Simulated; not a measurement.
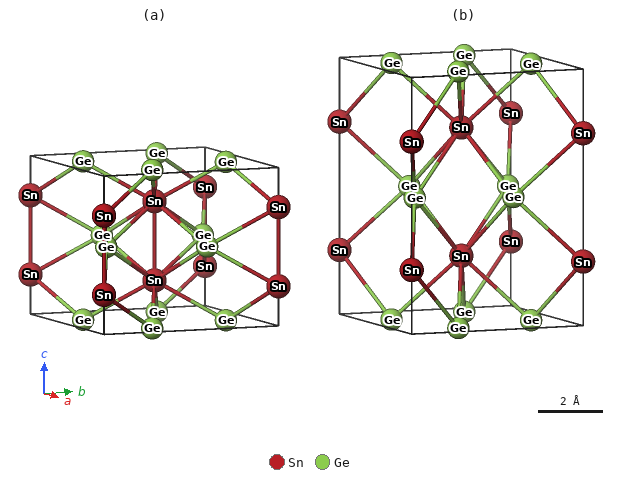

The structure of crystalline SnGe$_{2}$ (a generated structure, set up in I4/mcm) (coarse preliminary run) before (left) and after (right) a relaxation, at one scale.

Style: ball-and-stick. Shown: the conventional cell (2 times the calculation's cell), slightly off an axis. Lengths and directions refer to the drawn axes.

Case: Mn → Sn on all its sites, cell and atoms relaxed.

Theory: DFT PBE, scalar-relativistic, plane waves, PAW. (plane-wave cutoff 420 eV; k-point mesh 6 × 6 × 6; occupations gaussian; smearing width 0.1 eV; no spin polarisation; cell and atoms relaxed; force threshold 0.05 eV/Å; at most 60 steps)

Question: Summarise the run.

Answer: The energy falls by 1636 meV per atom in 18 accepted moves (22 points after the start). The largest force component goes from 1.9 to 0.016 eV/Å. The pressure goes from 78.59 to 0.21 GPa. The line search rejected the trial step at point 15 of the run, counted from 0. The SCF was repeated 3 times at an unchanged geometry on a basis and grid sized afresh for the cell, which shifted the energy by 39.8 meV per atom at most. The largest moves relative to the cell, 0.025 Å, are those of Ge atoms. Sn stays in place. The volume changes by +56.4 %, with a = b 5.954 → 5.850 Å (−1.8 %), c 5.015 → 8.125 Å (+62.0 %). Near-neighbour distances that change, for instance: Sn–Sn 2.507 → 4.062 Å, Ge–Sn 2.572 → 2.992 Å. Near contacts open: Sn–Sn (2.51 → 4.06 Å). Bond angles that change, for instance: Sn–Ge–Sn 58.4° → 85.5°, Sn–Ge–Sn 109.9° → 87.5°, Sn–Ge–Sn 144.7° → 151.3°. The space group stays I4/mcm (No. 140). The run took 4.2 min on 1 thread of Arm Neoverse V2, on a shared host, peak memory 0.49 GiB.
